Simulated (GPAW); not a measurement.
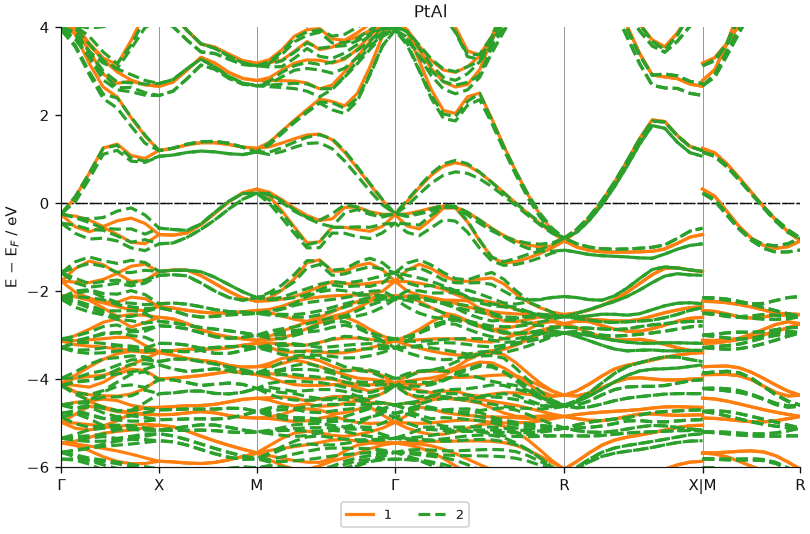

Band structures of PtAl, space group P2_13, 8 atoms in the cell (cubic a = 4.879 Å), by two methods on the same cell. Each is counted from its own Fermi level.

Q: Which curve is which? The methods: PBEsol+SOC, PBEsol.

A: 1 is PBEsol; 2 is PBEsol+SOC. PBEsol gives a metal and PBEsol+SOC gives a metal. Spin-orbit coupling splits levels that are degenerate without it.

Settings. PBEsol: PAW data sets generated in the run's folder for this functional, no spin polarisation, no spin-orbit coupling, 6×6×6 k mesh, 600 eV cutoff, Fermi-Dirac smearing of 0.05 eV (GPAW). PBEsol+SOC: PAW data sets generated in the run's folder for this functional, spin-orbit coupling, no magnetisation, 6×6×6 k mesh, 600 eV cutoff, Fermi-Dirac smearing of 0.05 eV (GPAW).

Bands are joined in order of energy. The cell is a database's computed one. PBEsol+SOC: spin-orbit coupling was added after a scalar SCF, so levels and gaps hold it while energy, forces, pressure and moments don't. PBEsol+SOC: this program's spin-orbit splittings come out too wide for heavy elements.

Run times: of two timed runs behind this (PBEsol band structure; inputs of 8 atoms), the shorter took 7.2 min of wall time and the longer 7.3 min, on one thread of Arm Neoverse V2. The hosts were shared with other jobs.
